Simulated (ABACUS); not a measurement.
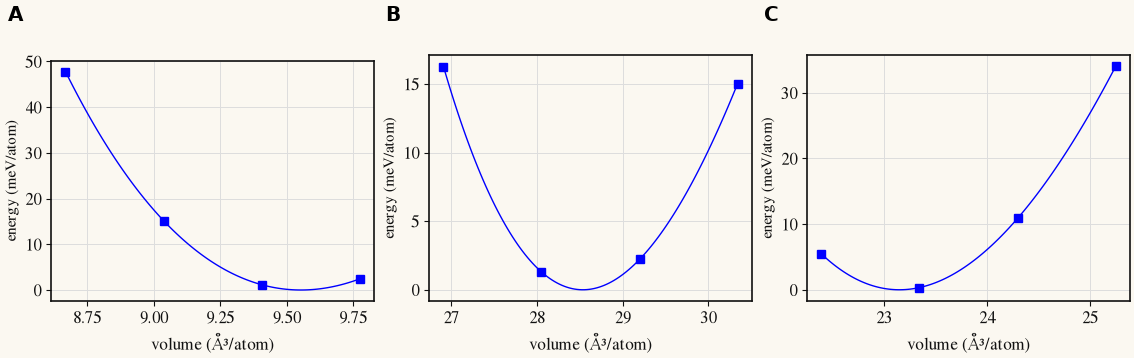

Each panel shows the energy against volume for one of these solids: GaSb, F-43m (No. 216); InAs, Fm-3m (No. 225); MgO, Fm-3m (No. 225).

Method: DFT in plane waves or numerical atomic orbitals with pseudopotentials, no spin polarisation; energies at scaled volumes of the given cell, shape and fractions fixed, counted from the fit's minimum, third-order Birch-Murnaghan fit (ABACUS 3.10.1). Level: revTPSS.

**Which panel belongs to which solid?**

A is MgO (energy from 1.17 meV/atom to 47.80 meV/atom, V0 9.554 Å³/atom, B0 158 GPa); B is GaSb (energy from 1.30 meV/atom to 16.27 meV/atom, V0 28.54 Å³/atom, B0 48.8 GPa); C is InAs (energy from 0.34 meV/atom to 34.02 meV/atom, V0 23.15 Å³/atom, B0 66.6 GPa).

Timing: 13 of the runs behind this (revTPSS equation of state) took 5.5 to 53 s of wall time each (median 14 s), on 4 MPI ranks of Intel Xeon 6975P-C (Granite Rapids) or Intel Xeon Platinum 8488C (Sapphire Rapids). Shared hosts.
